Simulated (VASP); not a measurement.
ZrO2 (space group I4_1/amd, No. 141): a cell listed in the Materials Project, as set up for an electronic-structure calculation.

Space group I4_1/amd:1 (No. 141). a = 4.015 Å, b = 4.015 Å, c = 10.692 Å, α = 90.00°, β = 90.00°, γ = 90.00°
```json
{"atom": "Zr", "site": "4a", "symmetry": "-4m2", "x": "0.0000", "y": "0.5000", "z": "0.2500"}
{"atom": "O", "site": "8e", "symmetry": "2mm.", "x": "0.0000", "y": "0.5000", "z": "0.0484"}
```

Bonds are taken as O–Zr below 2.4 Å; no other contact counts. Simplification: prune 0- and 1-connected atoms, fold 2-connected ones into links.

What net does this leave?

The result is a binodal (3,6)-connected, three-periodic net: O is a 3-connected node; Zr is a 6-connected node, in the ratio 2:1. It is the ant net, known from anatase. It is a single net, without interpenetration.

```csv
node,links,point symbol,coordination sequence
O,3,4²·6,3 13 16 54 42 119 81 210
Zr,6,4⁴·6²·8⁸·10,6 8 32 28 84 60 162 106
```

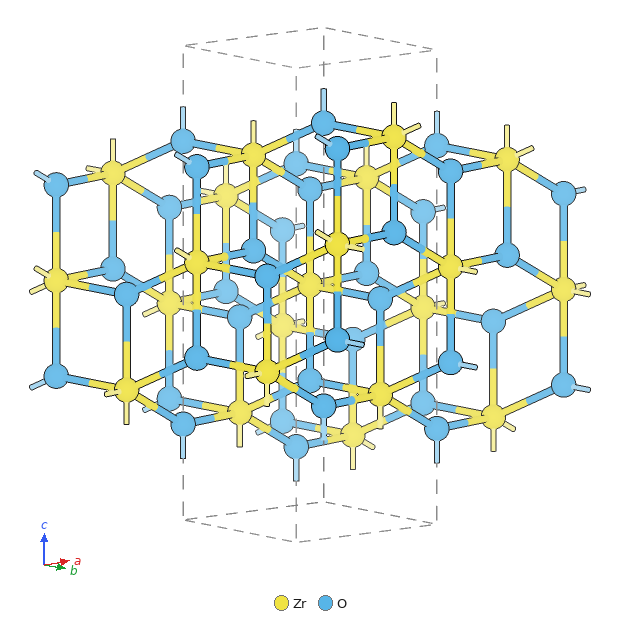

Nodes are coloured by topological kind. Edges to nodes outside the piece are drawn as stubs.

Run time: the PBE single point behind this (6 atoms in its input) took 4.6 min on one MPI rank of Intel Xeon Platinum 8488C (Sapphire Rapids). Command: `mpirun -np 1 vasp_std > vasp.out`. The host was shared with other jobs.
